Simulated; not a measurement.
The compound is GaSb (space group P6_3mc, No. 186), taken as the geometry relaxed with DFT PBEsol, scalar-relativistic, plane waves, PAW.

```cif
data_structure
_symmetry_space_group_name_H-M 'P6_3mc'
_symmetry_Int_Tables_number 186
_cell_length_a 4.3051
_cell_length_b 4.3051
_cell_length_c 7.1009
_cell_angle_alpha 90.000
_cell_angle_beta 90.000
_cell_angle_gamma 120.000
_cell_volume 113.98
loop_
_atom_site_label
_atom_site_type_symbol
_atom_site_symmetry_multiplicity
_atom_site_Wyckoff_symbol
_atom_site_fract_x
_atom_site_fract_y
_atom_site_fract_z
_atom_site_occupancy
Ga1 Ga 2 b 0.66667 0.33333 0.50050 1
Sb1 Sb 2 b 0.66667 0.33333 0.87440 1
```

Bonds are taken as Ga–Sb below 3 Å. The graph is simplified in the usual way: terminal and isolated atoms are pruned, two-connected atoms become edges.

What net does this leave?

The result is a uninodal 4-connected, three-periodic net: Ga and Sb are 4-connected nodes. It is the lon net, known from lonsdaleite, wurtzite and tridymite. It is a single net, without interpenetration.

```
     node  links  point symbol  coordination sequence
Ga and Sb      4            6⁶             4 12 25 44
```

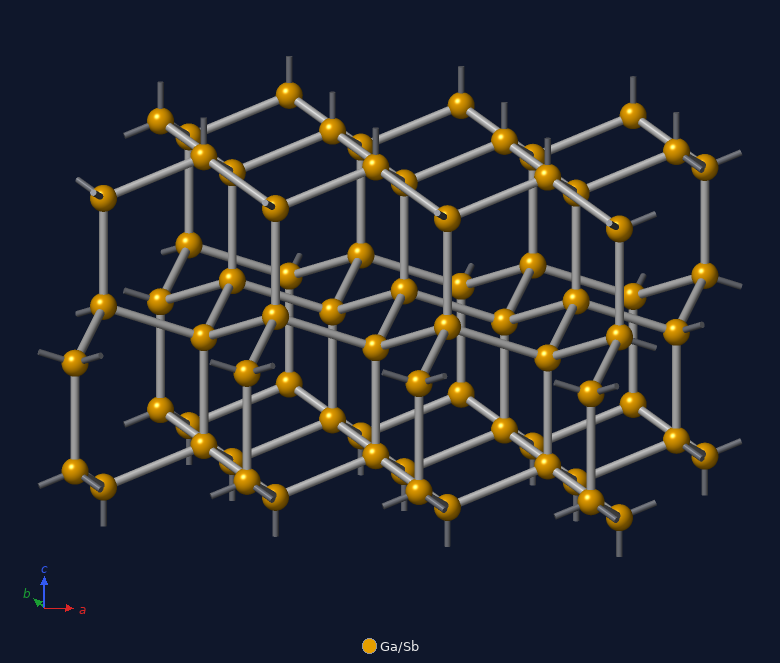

Nodes are coloured by topological kind. Short stubs are edges that leave the cut-out.

Time and hardware: a run of the PBEsol cell relaxation behind this (4 atoms in its input) took 38 s of wall time on 4 threads of Arm Neoverse V1, with a peak memory of 0.58 GiB. The command was `dft run input.yaml --threads 4 --pin off --max-ram 11264MiB --backend cpu --events-out ev --progress --plain --runs-dir out`. The host was shared with other jobs. The program was a development build.
